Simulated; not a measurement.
A series of calculations on ZrS2

Part 1: Relaxation

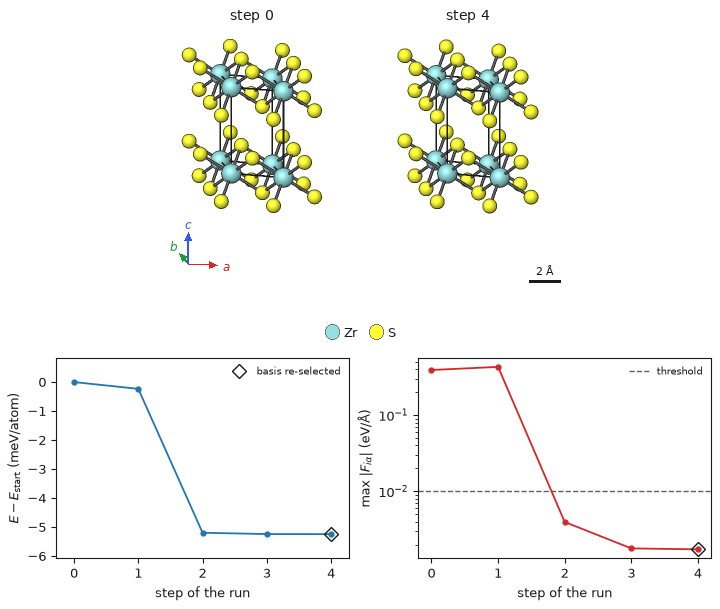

First and last geometry of a relaxation of a crystal of ZrS2 (set up in P-3m1), with the history of the run. Style: ball-and-stick. Shown: the cell of the calculation, slightly off an axis.

Case: volume × 0.94, shape and atoms relaxed.

Computed with an electronic-structure code, DFT r2SCAN, scalar-relativistic, plane waves, PAW. Settings: plane-wave cutoff 500 eV; k-point mesh 12 × 12 × 6; occupations gaussian; smearing width 0.02 eV; no spin polarisation; cell relaxed at fixed volume; force threshold 0.01 eV/Å; at most 30 steps.

Q: Read the history and describe the run.

A: It converged. The energy falls by 5.2 meV per atom in 3 accepted moves (4 points after the start). The largest force component goes from 0.39 to 0.0017 eV/Å. The pressure goes from 3.89 to 1.55 GPa. At 1 point the geometry stayed and the basis and grid were re-selected for the new cell (energy shift of less than 0.05 meV per atom at most each time). The largest moves relative to the cell, 0.036 Å, are those of S atoms. Zr stays in place. The drawn cell changes at constant volume: a = b 3.642 → 3.665 Å (+0.6 %), c 5.885 → 5.811 Å (−1.3 %). Among the contacts that change: S–Zr 2.539 → 2.561 Å. The space group stays P-3m1 (No. 164). Cost: 67 s on 1 thread of Arm Neoverse V2 (shared host), peak memory 0.57 GiB.

```json
{"step": "0", "E − E(0), meV/atom": "0.00", "largest force component, eV/Å": "0.3913", "pressure, GPa": "3.89", "note": ""}
{"step": "1", "E − E(0), meV/atom": "-0.23", "largest force component, eV/Å": "0.4300", "pressure, GPa": "-0.41", "note": ""}
{"step": "2", "E − E(0), meV/atom": "-5.19", "largest force component, eV/Å": "0.0040", "pressure, GPa": "1.42", "note": ""}
{"step": "3", "E − E(0), meV/atom": "-5.24", "largest force component, eV/Å": "0.0018", "pressure, GPa": "1.55", "note": ""}
{"step": "4", "E − E(0), meV/atom": "-5.24", "largest force component, eV/Å": "0.0017", "pressure, GPa": "1.55", "note": "same geometry, new basis"}
```

Part 2: Relaxation

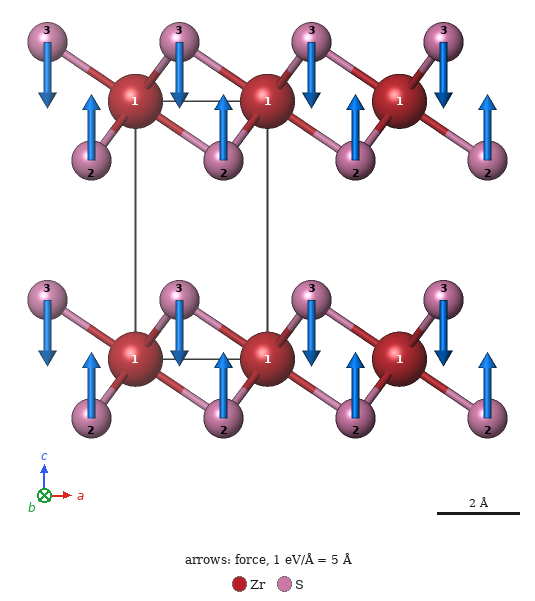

Starting geometry of crystalline ZrS₂ (set up in P-3m1) with the computed forces as blue arrows. Style: ball-and-stick. Shown: the cell of the calculation, repeated 2 × 1 × 1 with one cell outlined, along the b axis.

Case: volume × 1.06, shape and atoms relaxed.

Level of theory: DFT r2SCAN, scalar-relativistic, plane waves, PAW. Set-up: plane-wave cutoff 500 eV; k-point mesh 12 × 12 × 6; occupations gaussian; smearing width 0.02 eV; no spin polarisation; cell relaxed at fixed volume; force threshold 0.01 eV/Å; at most 30 steps.

Question: Is this structure relaxed? If not, where do the atoms go?

Answer: It isn't relaxed: the largest force vector, on S atoms, is 0.33 eV/Å. The atoms end up moving mostly along the starting forces (cosine between the two patterns 1.00). After 2 accepted moves (4 points after the start) the energy has fallen by 5.1 meV per atom. The largest force component goes from 0.33 to 0.0073 eV/Å. Pressure: −2.74 GPa at the start and −0.49 GPa at the end. The line search rejected the trial step at point 1 of the run, counted from 0. At 1 point the geometry stayed and the basis and grid were re-selected for the new cell (energy shift of less than 0.05 meV per atom at most each time). The largest moves relative to the cell, 0.040 Å, are those of S2 and S3. S3 goes along −c. Zr stays in place. The drawn cell changes at constant volume: a = b 3.733 → 3.702 Å (−0.8 %), c 6.316 → 6.424 Å (+1.7 %). Among the contacts that change: Zr1–S2 2.597 → 2.573 Å. The space group stays P-3m1 (No. 164). Cost: 76 s on 1 thread of Arm Neoverse V2, on a shared host, peak memory 0.64 GiB.

Part 3: A change

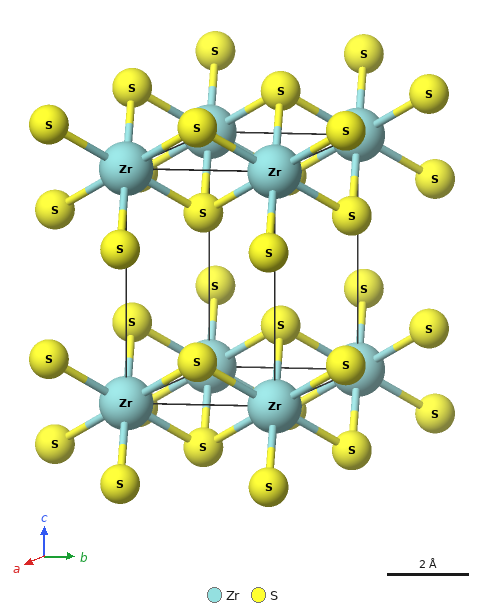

This is solid ZrS$_{2}$ (set up in P-3m1). A ball-and-stick model of the cell of the calculation, seen from a free direction.

Computed with DFT r2SCAN, scalar-relativistic, plane waves, PAW. Settings: plane-wave cutoff 500 eV; k-point mesh 12 × 12 × 6; occupations gaussian; smearing width 0.02 eV; no spin polarisation.

Now this is done to it. The volume is changed by −6.0 %. The cell's shape and the atoms are relaxed at that volume.

### Predict the response.

The drawn cell changes as follows: a = b 3.691 → 3.665 Å (−0.7 %), c 6.096 → 5.811 Å (−4.7 %); the volume changes by −6.0 %. The largest moves relative to the cell, 0.072 Å, are those of S atoms. Zr stays in place. Among the bonded contacts that change: S–Zr 2.570 → 2.561 Å. The space group stays P-3m1 (No. 164). The energy rises by 5.9 meV per atom. Pressure: 0.0 GPa before, 1.5 GPa after.

Drawn alike, the variant:

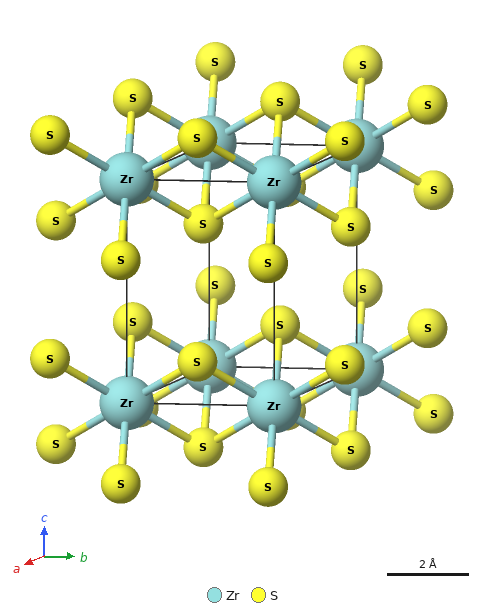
